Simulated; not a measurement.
System: HBr.

Input file:

```
crystal:
  lattice:
    - [6.7939202682, 0.0, 0.0]
    - [0.0, 5.2690648127, 0.0]
    - [0.0, 0.0, 5.1570987864]
  atoms:
    - { symbol: H, position: [0.5, 0.4602827226, 0.1923587736] }
    - { symbol: H, position: [0.5, 0.5397172774, 0.6923587736] }
    - { symbol: H, position: [0.0, 0.9602827226, 0.1923587736] }
    - { symbol: H, position: [0.0, 0.0397172774, 0.6923587736] }
    - { symbol: Br, position: [0.5, 0.2616701201, 0.9866412264] }
    - { symbol: Br, position: [0.5, 0.7383298799, 0.4866412264] }
    - { symbol: Br, position: [0.0, 0.7616701201, 0.9866412264] }
    - { symbol: Br, position: [0.0, 0.2383298799, 0.4866412264] }
basis:
  ecutwfc: 420
kpoints:
  mp_grid: { grid: [4, 4, 6] }
hamiltonian:
  xc: pbesol
scf:
  occupations: { method: gaussian, width: 0.02 }
output:
  forces: true
  stress: true
  eigenvalues: true
  write_density: true
  write_potential: true
  elf: true
  volumetric_format: npy
relax:
  adjacent_minimum: "off"
  f_tol: 0.008
  max_steps: 40
  cell: { stress_tol: 0.015, fix: [a, angles] }
```

Launched as:

```sh
dft run input.yaml --threads 1 --pin off --max-ram 2560MiB --backend cpu --events-out ev --progress --plain --runs-dir out
```

Below, planes, directions and counts refer to the conventional cell (a = 6.79 Å, b = 5.27 Å, c = 5.19 Å, α = 90.00°, β = 90.00°, γ = 90.00°).

The fields are those of the run's last geometry, not of the input's.

Space group Cmc2₁; changed on purpose from its base cell (uniaxial strain along a, b, c and atoms relaxed: +3.0 %).

Theory: DFT PBEsol, scalar-relativistic, plane waves, PAW.

> Predict the valence pseudo-density and electron localisation function between the atoms.

Br–H (1.50 Å): ρ is about 1.3 e/Å³ halfway; the ELF climbs to about 1 towards the hydrogen, as it does in any bond to H (a covalent bond by its length).

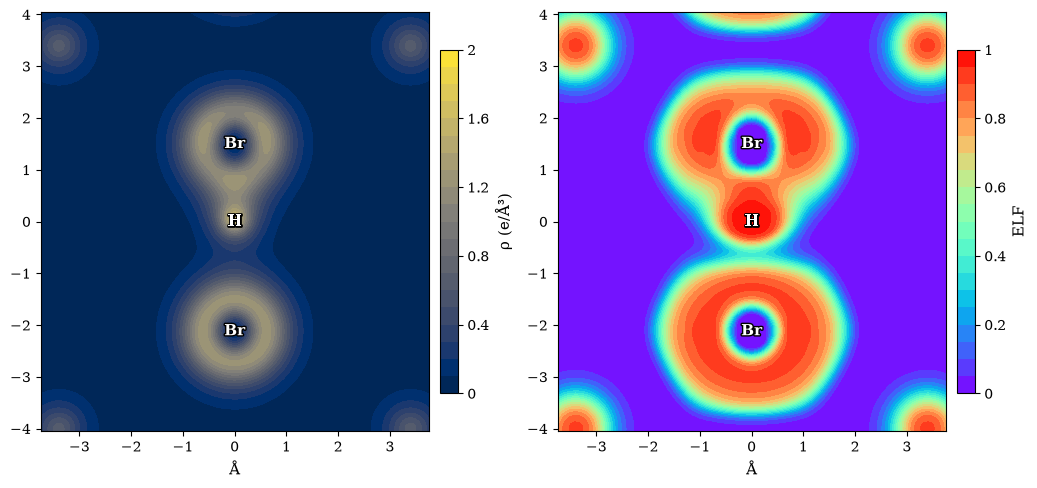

Computed valence pseudo-density and electron localisation function on the (011) plane of the conventional cell, in this order. Atoms just off the plane (H, 0.3 Å away) can leave unmarked features too.

The PBEsol cell relaxation behind this (8 atoms in its input) needed 1.7 min (wall time) on one thread of Arm Neoverse V1, with a peak memory of 0.43 GiB. The host was shared, and the program was a development build.
